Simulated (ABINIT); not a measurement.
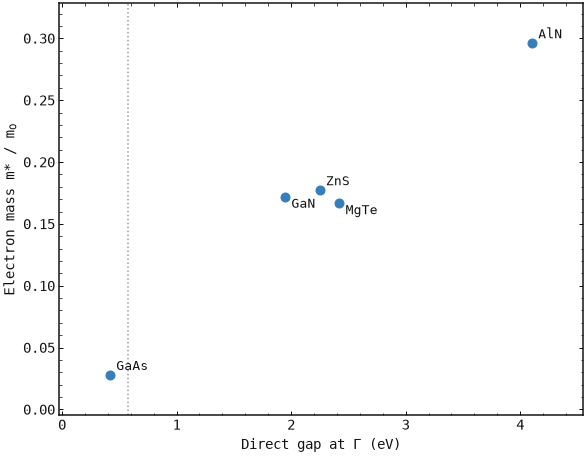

Electron mass at the conduction-band bottom at Γ (harmonic mean of the principal masses, from density-functional perturbation theory in ABINIT) against the direct gap on the same cell, functional and potentials, for wurtzite compounds. No spin polarisation, no spin-orbit coupling; potentials: PseudoDojo NC SR PBE v0.5 stringent and PseudoDojo NC SR PBEsol v0.4.1 standard.

| compound | functional | a (Å) | gap at Γ (eV) | m*/m0 |
| --- | --- | --- | --- | --- |
| GaAs | PBEsol | 3.991 | 0.419 | 0.0278 |
| GaN | PBEsol | 3.180 | 1.948 | 0.172 |
| ZnS | PBE | 3.811 | 2.249 | 0.177 |
| MgTe | PBEsol | 4.520 | 2.422 | 0.167 |
| AlN | PBEsol | 3.113 | 4.104 | 0.296 |

### CdSe (PBEsol, a = 4.300 Å) has a gap of 0.575 eV (dotted line). Estimate its electron mass.

The two-band k·p rule m0/m* = 1 + Ep/Eg turns each pair into an energy Ep: GaAs 14.7, GaN 9.4, ZnS 10.4, MgTe 12.1 and AlN 9.8 eV, with a median of 10.4 eV. Ep varies from compound to compound, so the gap fixes the mass only roughly. With the median, m*/m0 = 1/(1 + 10.4/0.575) = 0.052. The run gives 0.056 (Ep = 9.6 eV), so the estimate is 7 % low.

This Ep is only what the two-band rule gives at this level of theory; tabulated Kane energies are larger. An understated gap makes such a mass too light. Spin-orbit coupling is left out, which matters for Te, Se and As. The usual form of GaAs is zincblende. The usual form of ZnS is zincblende, though both occur.

Timing: 12 timed runs behind this (inputs of 4 atoms) took 20 s to 21 min of wall time each (median 2.2 min), on 1 to 4 threads or MPI ranks of various AMD EPYC, Arm Neoverse and Intel Xeon processors. For example: PBEsol single point (5 runs), 36 s to 5.8 min each on 1 to 4 threads or MPI ranks; PBE single point, 2 min on one thread. Launch command of the longest: `abinit run.abi > log 2>&1`. This isn't a like-for-like benchmark. The hosts were shared with other jobs, which can slow a run.
